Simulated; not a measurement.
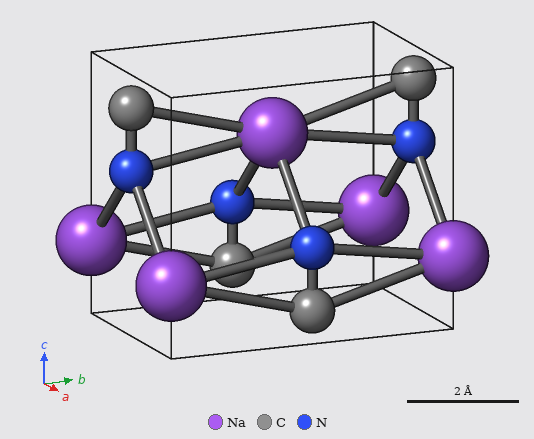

This ball-and-stick model is shown slightly off an axis. The parallelepiped is the conventional unit cell.

The box has a = 3.66 Å, b = 5.57 Å, c = 4.89 Å, α = 90.00°, β = 90.00°, γ = 90.00°.

Q: What is the chemical formula?

A: NaCN. The cell holds 2 Na, 2 C, 2 N, counting shared atoms by their share.

Q: What is the Hermann-Mauguin symbol of the space group?

A: Pmmn (No. 59), with Na on 2a, C on 2b and N on 2b.

Q: Describe the connectivity.

A: With all bonds counted the structure is a three-dimensional framework. Leaving out the bonds to Na, what remains is separate CN groups.

Its origin is a structure listed in the Materials Project. The geometry is the end of a relaxation with DFT PBE, scalar-relativistic, plane waves, PAW.

Cost: the PBE cell relaxation behind this (6 atoms in its input) took 16 s (wall time) on one thread of Arm Neoverse V1, with a peak memory of 0.39 GiB. The host was shared, and the program was a development build.
